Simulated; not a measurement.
Read the following structure.

```xyz
24
Lattice="4.7381 0.0000 0.0000 0.0000 8.0526 0.0000 0.0000 0.0000 8.8354" Properties=species:S:1:pos:R:3 pbc="T T T"
Al    3.5536    4.6626    6.6266
Al    3.5536    7.4164    6.6266
Al    2.3691    5.4032    4.4177
Al    2.3691    2.6494    4.4177
Ru    3.5536    2.0132    6.6266
Ru    2.3691    0.0000    4.4177
Al    3.5536    0.6363    2.2089
Al    3.5536    3.3901    2.2089
Al    2.3691    1.3769    0.0000
Al    2.3691    6.6757    0.0000
Ru    3.5536    6.0395    2.2089
Ru    2.3691    4.0263    0.0000
Al    1.1845    4.6626    2.2089
Al    1.1845    7.4164    2.2089
Al    0.0000    5.4032    0.0000
Al    0.0000    2.6494    0.0000
Ru    1.1845    2.0132    2.2089
Ru    0.0000    0.0000    0.0000
Al    1.1845    0.6363    6.6266
Al    1.1845    3.3901    6.6266
Al    0.0000    1.3769    4.4177
Al    0.0000    6.6757    4.4177
Ru    1.1845    6.0395    6.6266
Ru    0.0000    4.0263    4.4177
```

### What does this file describe?

The solid is Al2Ru. It is face-centred orthorhombic, space group Fddd (No. 70). Cell content 16 Al, 8 Ru; Z = 8. Al bonds to five Al and five Ru (2.61 to 2.75 Å to Al, 2.59 to 2.74 Å to Ru). The Ru atoms are each bonded to ten Al at 2.59 to 2.74 Å. The bonds build a three-dimensional framework.

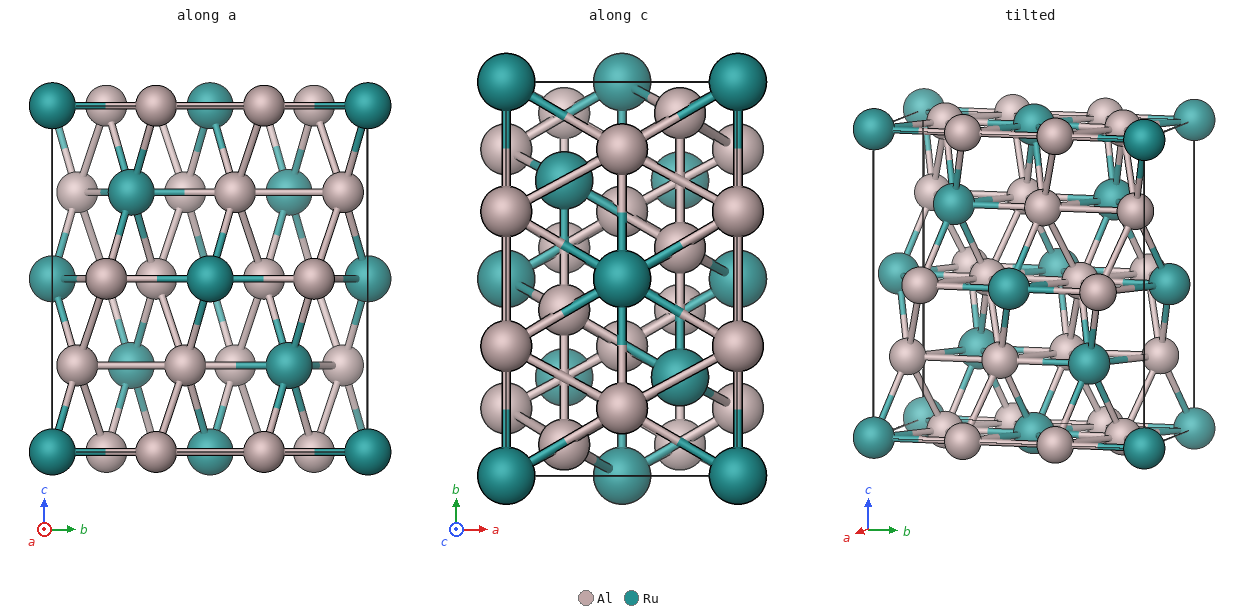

The crystal in a ball-and-stick representation, seen along the a axis, along the c axis and slightly off an axis. One conventional unit cell is framed, with atoms on its boundary repeated. Colours: aluminium light grey, ruthenium teal.

The structure comes from a structure listed in the Materials Project. Earlier steps of the study may have refined or changed the cell and positions. It went into a calculation with the program.

Cost: the PBE single point with spin-orbit coupling behind this (6 atoms in its input) took 4.7 min of wall time on one thread of Intel Xeon at 2.7 GHz, with a peak memory of 1.3 GiB. Command: `dft run input.yaml --threads 1 --pin off --max-ram 2560MiB --backend cpu --events-out ev --progress --plain --runs-dir out`. The host was shared with other jobs. The program was a development build.
